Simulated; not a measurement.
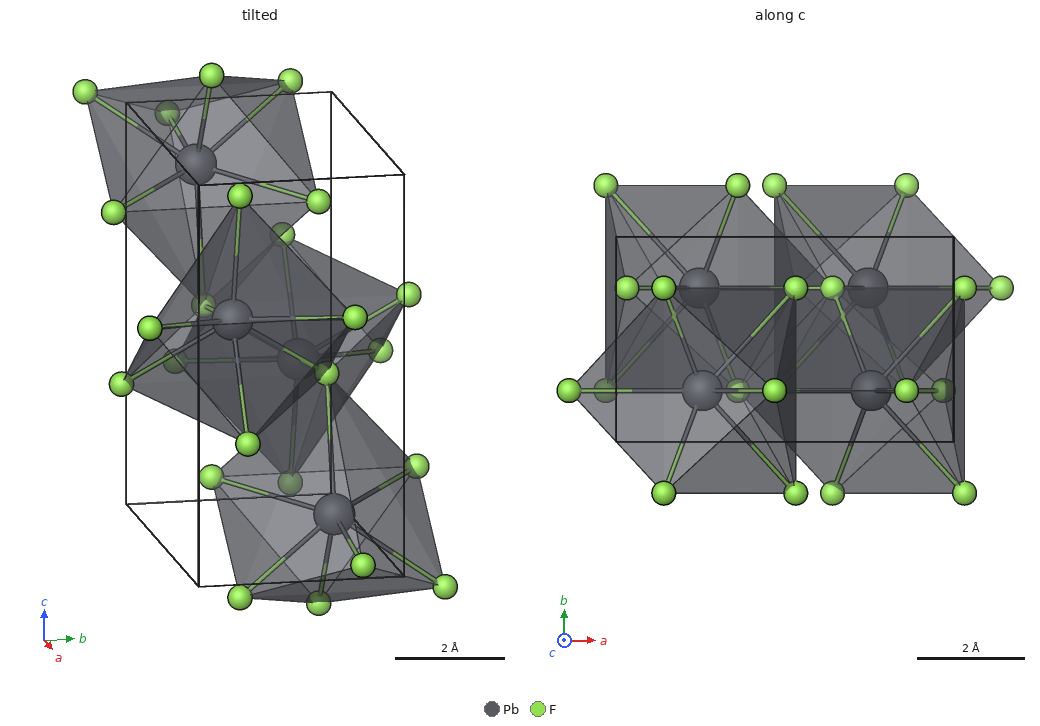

We look at a polyhedral model of the crystal slightly off an axis and along the c axis. The lines enclose the conventional unit cell; boundary atoms appear with their images. Some neighbours outside the box are added.

PbF₂, space group Pnma (No. 62), a = 6.350 Å, b = 3.858 Å, c = 7.616 Å, α = 90.00°, β = 90.00°, γ = 90.00°. Starting structure: a structure as deposited in the Crystallography Open Database. Earlier steps of the study may have refined or changed the cell and positions. It was run through an electronic-structure code as a DFT input.

This one geometry was computed with an electronic-structure code (DFT, plane waves, PAW) at six levels of theory: HSE06, PBE with spin-orbit coupling, LDA, dielectric-dependent PBE0 (fraction 1/eps_inf of PBE), PBE and r2SCAN.

Q: Which level gives the highest pressure at this volume, and what does that say about its equilibrium volume?

A: Highest: PBE with spin-orbit coupling (4.9 GPa) and PBE (5.0 GPa), which points to the largest equilibrium volume. Lowest, with the smallest volume: LDA (-3.5 GPa). Levels within 0.5 GPa of each other can't be told apart.

Q: How does the band gap change with the level of theory?

A: PBE with spin-orbit coupling: a gap of 3.88 eV, indirect; LDA: a gap of 4.10 eV, indirect; PBE: a gap of 4.25 eV, indirect; r2SCAN: a gap of 4.69 eV, indirect; HSE06: a gap of 5.48 eV, indirect; dielectric-dependent PBE0 (fraction 1/eps_inf of PBE): a gap of 6.36 eV, indirect.

Q: Collect the results in a table.

A:
| level | cutoff (eV) | k-mesh of the run's cell | gap (eV) | pressure (GPa) |
| --- | --- | --- | --- | --- |
| HSE06 | 420 | 2×4×2 | 5.48 | 2.9 |
| PBE with spin-orbit coupling | 420 | 4×6×4 | 3.88 | 4.9 |
| LDA | 420 | 4×6×4 | 4.10 | -3.5 |
| dielectric-dependent PBE0 (fraction 1/eps_inf of PBE) | 420 | 2×4×2 | 6.36 | 2.5 |
| PBE | 420 | 4×6×4 | 4.25 | 5.0 |
| r2SCAN | 500 | 4×6×4 | 4.69 | 1.4 |

Gaps are taken on the k-mesh or band path of each run.

Run times: 6 timed runs behind this (inputs of 12 atoms) took 14 s to 3.3 min of wall time each (median 72 s), on 4 threads of Arm Neoverse V1. Of these: LDA single point, 14 s; r2SCAN single point, 22 s; PBE band structure, 27 s; HSE06 single point, 2.3 min. Launch command: `dft run input.yaml --threads 4 --pin off --max-ram 7372MiB --backend cpu --events-out ev --progress --plain --runs-dir out`. The times give a sense of scale, and aren't a controlled comparison. The hosts were shared with other jobs. The program was a development build.
